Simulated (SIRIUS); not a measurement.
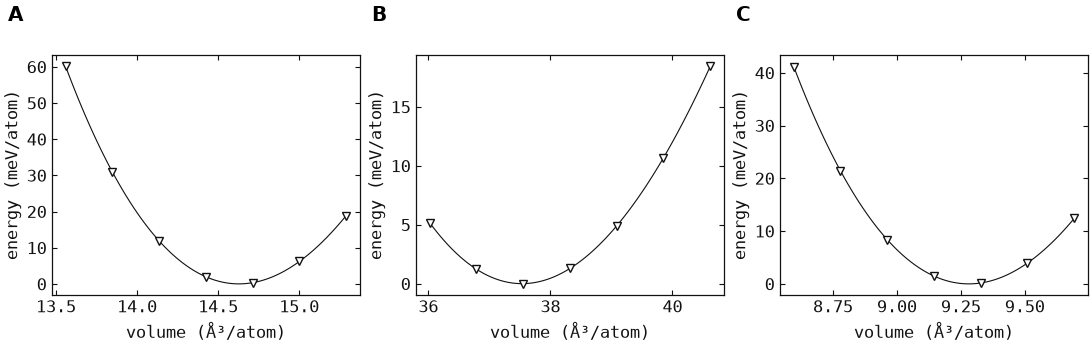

Each panel shows the energy against volume for one of these solids: BN, R3m (No. 160); La, Im-3m (No. 229); TiRu, Pm-3m (No. 221).

Method: all-electron LAPW DFT, no spin polarisation; energies at scaled volumes of the given cell, shape and fractions fixed, counted from the fit's minimum, third-order Birch-Murnaghan fit (SIRIUS 7.12.0). Level: PBE.

### Which panel belongs to which solid?

A is TiRu (energy from 0.31 meV/atom to 60.12 meV/atom, V0 14.63 Å³/atom, B0 217 GPa); B is La (energy from −0.02 meV/atom to 18.42 meV/atom, V0 37.53 Å³/atom, B0 25.8 GPa); C is BN (energy from 0.17 meV/atom to 41.17 meV/atom, V0 9.281 Å³/atom, B0 232 GPa).

For BN, limits of the calculation: the atomic fractions, and in a volume scan the shape, are frozen while scaling, which makes layered, chain and framework solids too stiff.

Timing: 3 timed runs behind this (PBE equation of state) took 4.3 to 27 min of wall time each, on one thread of Arm Neoverse V2. The hosts were shared with other jobs, which can slow a run.
